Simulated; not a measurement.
# In₁₆HSe₁₅: single-point calculation (part 2 of 2)

The same run, continued: In₁₆HSe₁₅ (defect cell, 32 atoms in the cell); DFT PBE, scalar-relativistic, plane waves, PAW, spin-polarised; cutoff 420 eV, 3×3×1 k-mesh, Gaussian smearing of 0.05 eV, collinear spins. The structure derives from a Materials Project entry.

Output, continued
```
  k-point 0 ↑: bands = ["-41.5577", "-41.5549", "-41.5431", "-41.5404", "-41.5290", "-41.5191", "-41.5176", "-41.5176", "-41.5162", "-41.5162", ... 61 levels left out ..., "-41.3336", "-41.3302", "-41.3278", "-41.3241", "-8.9797", "-8.9737", "-8.9722", "-8.9707", "-8.9684", "-8.9309", "-8.8866", "-8.8766", "-8.8750", "-8.8726", "-8.8618", "-8.8534", "-8.8082", "-8.8058", "-8.8038", "-8.8036", "-8.7751", "-8.7458", "-8.7292", "-8.7178", "-8.6957", "-8.6920", "-8.6911", "-8.6876", "-8.6854",
      "-8.6851", "-8.6315", "-8.6306", "-8.6272", "-8.6165", "-8.6149", "-8.6145", "-8.6067", "-8.6045", "-8.6043", "-8.5885", "-8.5770", "-8.5670", "-8.5613", "-8.5496", "-8.5489", "-8.5475", "-8.5441", "-8.5434", "-8.5423", "-8.5405", "-8.5331", "-8.5192", "-8.5032", "-8.5020", "-8.4988", "-8.4862", "-8.4855", "-8.4496", "-8.4482", "-8.4478", "-8.4433", "-8.4416", "-8.4405", "-8.4380", "-8.4372", "-8.4217", "-8.4163", "-8.4079", "-8.4068",
      "-8.3863", "-8.3741", "-8.3716", "-8.3545", "-8.3331", "-8.2889", "-8.2856", "-8.2814", "-8.2784", "-8.2744", "-8.2637", "-8.2624", "-8.2358", "-8.1559", "-8.1076", "-7.3498", "-7.2355", "-7.1709", "-6.9724", "-6.2789", "-6.2745", "-6.2674", "-6.2365", "-6.2078", "-6.2062", "-6.2009", "-6.1868", "-6.1532", "-6.1278", "-6.1043", "-0.5430", "-0.3532", "-0.3513", "-0.3503", "-0.3139", "-0.1957", "-0.1119", "0.0218", "0.3847", "0.3974",
      "0.3983", "0.4241", "0.5625", "0.9062", "1.6494", "2.0378", "2.5496", "2.6439", "2.6461", "2.6871", "2.7860", "2.7950", "3.3065", "3.4777", "3.5050", "3.5969", "3.6156", "3.6268", "3.6281", "3.6906", "3.7209", "3.7452", "3.7603", "3.7790", "3.7953", "3.8194", "3.8731", "3.9248", "4.0871", "4.1439", "4.2122", "4.2308", "4.2415", "4.3386", "4.4555", "4.4738", "4.6514", "4.6525", "4.6988", "4.7184",
      "4.7196", "4.7913", "4.8197", "5.5495", "6.4242", "6.9867", "7.0805", "7.1633", "7.2617", "7.3363", "7.3705", "7.4159", "7.4234", "7.4419", "7.5033", "7.6066", "7.6868", "7.7094", "7.9327", "8.1450", "8.9442", "9.0140", "9.2569", "9.3203", "9.3464", "9.4307", "9.5648", "9.6131", "9.6263", "9.6933", "9.7162", "9.8996", "10.0594", "10.1658", "10.1659", "10.3038", "10.3139", "10.3363", "10.3886", "10.4503",
      "10.5358", "10.6990", "11.0294", "11.0802", "11.3698", "11.4109", "11.4147", "11.4817", "12.0463", "12.0581", "12.1236"]
  k-point 1 ↑: bands = ["-41.5577", "-41.5549", "-41.5431", "-41.5404", "-41.5290", "-41.5191", "-41.5176", "-41.5176", "-41.5162", "-41.5162", ... 61 levels left out ..., "-41.3336", "-41.3302", "-41.3278", "-41.3241", "-8.9760", "-8.9666", "-8.9612", "-8.9610", "-8.9271", "-8.9179", "-8.8835", "-8.8674", "-8.8670", "-8.8642", "-8.8414", "-8.8245", "-8.8092", "-8.8064", "-8.8047", "-8.7946", "-8.7673", "-8.7613", "-8.7436", "-8.7277", "-8.7098", "-8.6994", "-8.6972", "-8.6965", "-8.6938",
      "-8.6865", "-8.6853", "-8.6241", "-8.6191", "-8.6172", "-8.6169", "-8.6118", "-8.6108", "-8.5976", "-8.5916", "-8.5915", "-8.5838", "-8.5763", "-8.5649", "-8.5621", "-8.5602", "-8.5601", "-8.5600", "-8.5572", "-8.5559", "-8.5555", "-8.5480", "-8.5320", "-8.5139", "-8.4951", "-8.4911", "-8.4886", "-8.4869", "-8.4754", "-8.4550", "-8.4525", "-8.4523", "-8.4440", "-8.4431", "-8.4404", "-8.4259", "-8.4204", "-8.4151", "-8.4096", "-8.3893",
      "-8.3792", "-8.3755", "-8.3591", "-8.3510", "-8.3376", "-8.3033", "-8.2916", "-8.2850", "-8.2839", "-8.2764", "-8.2634", "-8.2537", "-8.2358", "-8.1574", "-8.1089", "-7.0995", "-6.9949", "-6.9431", "-6.8299", "-6.5693", "-6.4874", "-6.4234", "-6.3287", "-6.2842", "-6.2708", "-6.2369", "-6.2114", "-6.2058", "-6.1560", "-6.1124", "-0.5238", "-0.2246", "-0.2072", "-0.1961", "-0.0776", "-0.0592", "0.0259", "0.1582", "0.5684", "0.6119",
      "0.6201", "0.9324", "1.0121", "1.1192", "1.7196", "1.9354", "2.4467", "2.5718", "2.5762", "2.6538", "2.7460", "2.8026", "2.9443", "3.0436", "3.0620", "3.1188", "3.1256", "3.2146", "3.2551", "3.3844", "3.4015", "3.4383", "3.5453", "3.5618", "3.5944", "3.6871", "3.8428", "3.8438", "3.9257", "3.9778", "4.0058", "4.0186", "4.1649", "4.2690", "4.3508", "4.4012", "4.4502", "4.4521", "4.5341", "4.6030",
      "4.7396", "4.8617", "4.9685", "5.4382", "6.9489", "7.1611", "7.3667", "7.5501", "7.6363", "7.6906", "7.8393", "7.8794", "7.8801", "7.9349", "7.9544", "7.9793", "8.0209", "8.0574", "8.5563", "8.6723", "8.8735", "9.2185", "9.3945", "9.4047", "9.4791", "9.5404", "9.6538", "9.6563", "9.7161", "9.8257", "9.9204", "10.0438", "10.0749", "10.2168", "10.2937", "10.3629", "10.4092", "10.4147", "10.4455", "10.4710",
      "10.4799", "10.5149", "10.6090", "10.6362", "11.4612", "11.5019", "11.7015", "11.7333", "11.8681", "11.8889", "11.9269"]
  k-point 2 ↑: bands = ["-41.5577", "-41.5549", "-41.5431", "-41.5404", "-41.5290", "-41.5191", "-41.5176", "-41.5176", "-41.5162", "-41.5162", ... 61 levels left out ..., "-41.3336", "-41.3302", "-41.3278", "-41.3241", "-8.9693", "-8.9623", "-8.9603", "-8.9591", "-8.9282", "-8.9270", "-8.8687", "-8.8663", "-8.8652", "-8.8641", "-8.8454", "-8.8245", "-8.8091", "-8.8067", "-8.8045", "-8.7992", "-8.7717", "-8.7612", "-8.7452", "-8.7428", "-8.7122", "-8.6995", "-8.6974", "-8.6962", "-8.6957",
      "-8.6884", "-8.6837", "-8.6387", "-8.6243", "-8.6199", "-8.6158", "-8.6104", "-8.6031", "-8.5982", "-8.5917", "-8.5914", "-8.5831", "-8.5790", "-8.5704", "-8.5644", "-8.5615", "-8.5597", "-8.5566", "-8.5563", "-8.5550", "-8.5536", "-8.5319", "-8.5146", "-8.4952", "-8.4923", "-8.4895", "-8.4874", "-8.4798", "-8.4748", "-8.4664", "-8.4546", "-8.4541", "-8.4504", "-8.4458", "-8.4390", "-8.4320", "-8.4209", "-8.4092", "-8.4045", "-8.3899",
      "-8.3859", "-8.3737", "-8.3668", "-8.3510", "-8.3448", "-8.3026", "-8.2881", "-8.2820", "-8.2815", "-8.2686", "-8.2667", "-8.2581", "-8.2462", "-8.1446", "-8.1202", "-7.0991", "-6.9946", "-6.9377", "-6.8035", "-6.5712", "-6.4889", "-6.4502", "-6.3817", "-6.2797", "-6.2722", "-6.2131", "-6.2064", "-6.1955", "-6.1382", "-6.1230", "-0.5996", "-0.2085", "-0.2062", "-0.1320", "-0.0801", "-0.0702", "-0.0134", "0.1614", "0.6088", "0.6121",
      "0.6852", "0.8617", "0.9969", "1.2148", "1.7611", "1.9416", "2.4089", "2.5503", "2.5829", "2.6415", "2.7306", "2.7741", "3.0135", "3.0468", "3.0672", "3.1054", "3.1344", "3.1713", "3.2257", "3.3490", "3.4042", "3.4844", "3.4953", "3.5792", "3.6162", "3.6767", "3.8231", "3.8459", "3.9494", "3.9751", "3.9832", "4.0512", "4.2698", "4.3532", "4.3643", "4.4049", "4.4464", "4.4927", "4.5220", "4.5735",
      "4.7010", "4.8360", "4.9055", "5.4209", "6.2105", "7.3698", "7.4729", "7.5539", "7.6190", "7.7262", "7.8256", "7.8798", "7.8865", "7.9112", "7.9615", "7.9977", "8.0445", "8.1341", "8.5851", "8.6691", "9.1109", "9.1954", "9.3713", "9.4422", "9.5203", "9.5543", "9.6370", "9.6897", "9.8117", "9.8703", "9.9334", "10.0426", "10.0881", "10.1675", "10.3137", "10.3641", "10.3768", "10.4166", "10.4397", "10.4564",
      "10.4908", "10.5178", "10.6138", "10.9570", "11.4491", "11.5224", "11.6325", "11.7450", "11.8090", "11.8745", "11.9150"]
  k-point 4 ↓: bands = ["-41.5576", "-41.5547", "-41.5430", "-41.5402", "-41.5288", "-41.5191", "-41.5176", "-41.5176", "-41.5162", "-41.5161", ... 61 levels left out ..., "-41.3308", "-41.3304", "-41.3243", "-41.3243", "-8.9665", "-8.9623", "-8.9600", "-8.9574", "-8.9270", "-8.9242", "-8.8687", "-8.8659", "-8.8641", "-8.8637", "-8.8433", "-8.8245", "-8.8090", "-8.8069", "-8.8044", "-8.7971", "-8.7701", "-8.7612", "-8.7420", "-8.7360", "-8.7097", "-8.6995", "-8.6975", "-8.6959", "-8.6928",
      "-8.6887", "-8.6834", "-8.6368", "-8.6244", "-8.6199", "-8.6156", "-8.6103", "-8.5982", "-8.5977", "-8.5917", "-8.5881", "-8.5808", "-8.5745", "-8.5668", "-8.5643", "-8.5617", "-8.5596", "-8.5567", "-8.5562", "-8.5550", "-8.5522", "-8.5276", "-8.5102", "-8.4952", "-8.4923", "-8.4873", "-8.4843", "-8.4747", "-8.4732", "-8.4602", "-8.4547", "-8.4503", "-8.4473", "-8.4459", "-8.4389", "-8.4301", "-8.4187", "-8.4042", "-8.4004", "-8.3845",
      "-8.3810", "-8.3656", "-8.3599", "-8.3510", "-8.3341", "-8.3026", "-8.2881", "-8.2815", "-8.2736", "-8.2602", "-8.2592", "-8.2529", "-8.2390", "-8.1367", "-8.1120", "-7.0985", "-6.9934", "-6.9307", "-6.7997", "-6.5704", "-6.4879", "-6.4412", "-6.3738", "-6.2794", "-6.2720", "-6.2123", "-6.2064", "-6.1879", "-6.1383", "-6.1089", "-0.5585", "-0.2081", "-0.2060", "-0.1258", "-0.0773", "-0.0689", "-0.0083", "0.1823", "0.6090", "0.6127",
      "0.6929", "0.8761", "0.9983", "1.2405", "1.7721", "1.9441", "2.4146", "2.5580", "2.5834", "2.6506", "2.7403", "2.7830", "3.0187", "3.0469", "3.0694", "3.1081", "3.1369", "3.1757", "3.2358", "3.3568", "3.4207", "3.4892", "3.4985", "3.5813", "3.6202", "3.6826", "3.8263", "3.8465", "3.9520", "3.9825", "3.9860", "4.0564", "4.2677", "4.3551", "4.3708", "4.4073", "4.4478", "4.4984", "4.5271", "4.5841",
      "4.7121", "4.8409", "4.9141", "5.4273", "6.2881", "7.4032", "7.5027", "7.5692", "7.6328", "7.7353", "7.8306", "7.8827", "7.8876", "7.9127", "7.9637", "8.0035", "8.0537", "8.1439", "8.5871", "8.6757", "9.1592", "9.2202", "9.3848", "9.4510", "9.5259", "9.5598", "9.6424", "9.7028", "9.8311", "9.8798", "9.9386", "10.0462", "10.0919", "10.1819", "10.3324", "10.3650", "10.3877", "10.4211", "10.4445", "10.4590",
      "10.4941", "10.5284", "10.6322", "10.9762", "11.4729", "11.5419", "11.6401", "11.7547", "11.8170", "11.8778", "11.9176"]
--- Löwdin populations: 32 sites ---
  site symbol       q [e]    m [muB]
     0     In     12.7575    -0.0000
     1     In     12.7549     0.0001
     2     In     12.7576     0.0000
     3     In     12.7605     0.0002
     4     In     12.7570     0.0001
     5     In     12.7566     0.0002
     6     In     12.7569     0.0001
     7     In     12.7575     0.0002
     8     In     12.8183     0.0794
     9     In     12.7362     0.0571
    10     In     12.8199     0.0838
    11     In     12.7607     0.0018
    12     In     12.7742     0.0138
    13     In     12.7268    -0.0006
    14     In     12.7747     0.0152
    15     In     12.7540    -0.0011
    16      H      1.1127    -0.0015
    17     Se     16.1800    -0.0007
    18     Se     16.1861     0.0116
    19     Se     16.1831    -0.0007
    20     Se     16.1982    -0.0026
    21     Se     16.1911     0.0159
    22     Se     16.1942     0.0218
    23     Se     16.1888     0.0162
    24     Se     16.1911     0.0001
    25     Se     16.1914     0.0001
    26     Se     16.1908     0.0001
    27     Se     16.1857     0.0001
    28     Se     16.1826     0.0001
    29     Se     16.1848     0.0001
    30     Se     16.1830     0.0001
    31     Se     16.1823     0.0001
  spilling = 0.001895 (of n_electrons = 449.000000)
--- Bader charges: 32 sites ---
  site symbol  charge [e]  shift [e]    m [muB]
     0     In      0.6923     0.0016     0.0000
     1     In      0.6960     0.0016     0.0001
     2     In      0.6923     0.0016     0.0000
     3     In      0.6895     0.0016     0.0002
     4     In      0.6954     0.0016     0.0001
     5     In      0.6947     0.0016     0.0002
     6     In      0.6956     0.0016     0.0001
     7     In      0.6960     0.0016     0.0001
     8     In      0.6257     0.0013     0.0601
     9     In      0.5459     0.0013     0.0478
    10     In      0.6237     0.0012     0.0631
    11     In      0.6902     0.0015     0.0008
    12     In      0.6316     0.0013     0.0209
    13     In      0.7784     0.0019     0.0018
    14     In      0.6286     0.0013     0.0226
    15     In      0.7016     0.0016    -0.0003
    16      H     -0.3535     0.0009     0.0105
    17     Se     -0.6959     0.0015     0.0060
    18     Se     -0.6899     0.0014     0.0216
    19     Se     -0.6988     0.0015     0.0067
    20     Se     -0.7035     0.0015    -0.0016
    21     Se     -0.6915     0.0016     0.0150
    22     Se     -0.6956     0.0016     0.0210
    23     Se     -0.6887     0.0016     0.0154
    24     Se     -0.7020     0.0016     0.0004
    25     Se     -0.6986     0.0016     0.0002
    26     Se     -0.7018     0.0016     0.0005
    27     Se     -0.6940     0.0016     0.0001
    28     Se     -0.6894     0.0016     0.0002
    29     Se     -0.6942     0.0016     0.0003
    30     Se     -0.6899     0.0016     0.0002
    31     Se     -0.6901     0.0016     0.0006
  estimated error of the sums over rays = 3.7e-4 e
```

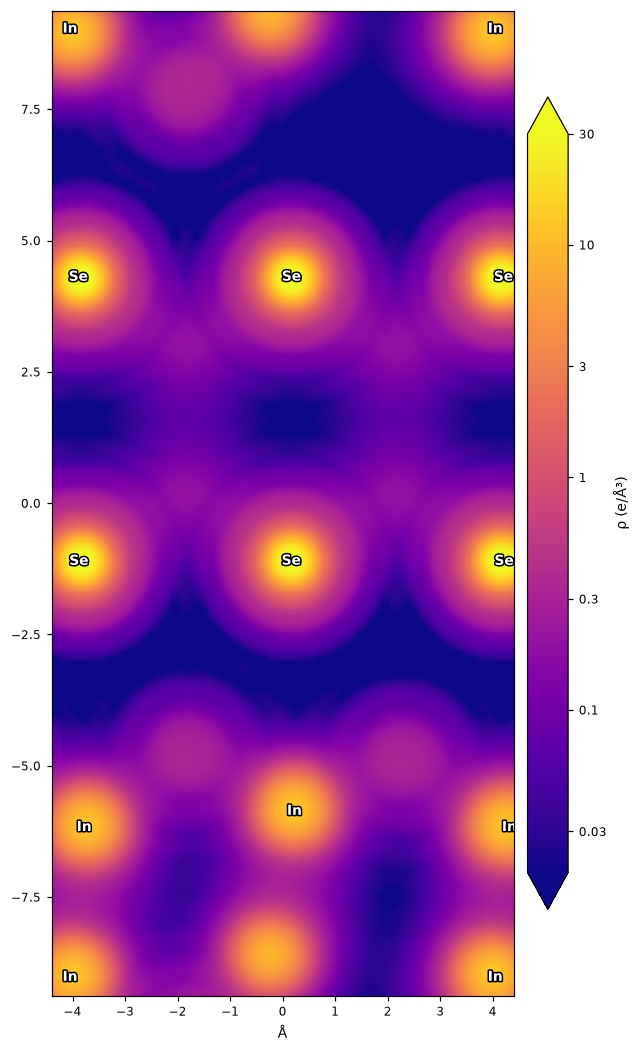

**Figure 1.** Valence pseudo-density on the (100) plane of the calculation cell. The section cuts through In and Se sites. In–In (2.87 Å): ρ is about 0.3 e/Å³ halfway. The density dies away to nearly zero in the voids. The plotted fields are those of the smooth pseudo-waves, so they aren't physical inside the PAW spheres.

Results in brief

- outcome: converged
- electrons treated: 449
- free energy: −171631.7549 eV
- Fermi energy: 6.313 eV
- gap on the k-point mesh: none (metallic)
- net moment of the cell: 0.31 μB
- integrated absolute moment: 0.34 μB
- largest force (length of the vector): 0.058 eV/Å
- wall time: 5.7 min (CPU time 22 min)
- peak memory: 5.7 GiB
